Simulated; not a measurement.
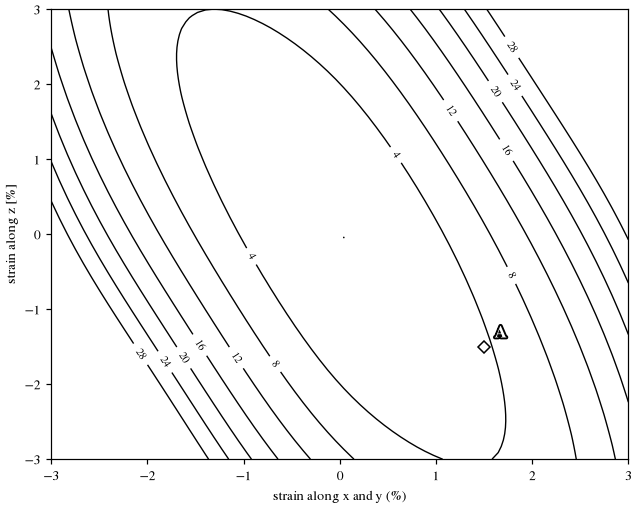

SiO₂ (P6_422, No. 181; 9 atoms in the cell). 
- The cell is strained homogeneously, by one strain along x and y and another along z, with fractional coordinates fixed (x along [1 0 0], z along [0 0 1] of the conventional cell).
- First axis: strain along x and y. Second axis: strain along z.
- Grid: 5 × 5 points.
- All energies are given in meV/atom relative to the lowest grid point.
- Computed with an electronic-structure code, DFT LDA, scalar-relativistic, plane waves, PAW. Settings: cutoff 420 eV, k-mesh 6×6×4 in the order of the run's cell vectors, gaussian smearing 0.05 eV, no spin polarisation.

In the figure: contour lines labelled in meV/atom (none above 28), the point A. Between grid points the surface is interpolated.

> Is A at rest? If not, where is it pushed?

A, at strain along x and y = 1.5 %, strain along z = −1.5 %, is not a stationary point. The computed force is 5.8 meV/atom for each 1 % towards smaller values of strain along x and y and 1.2 meV/atom for each 1 % towards smaller values of strain along z.
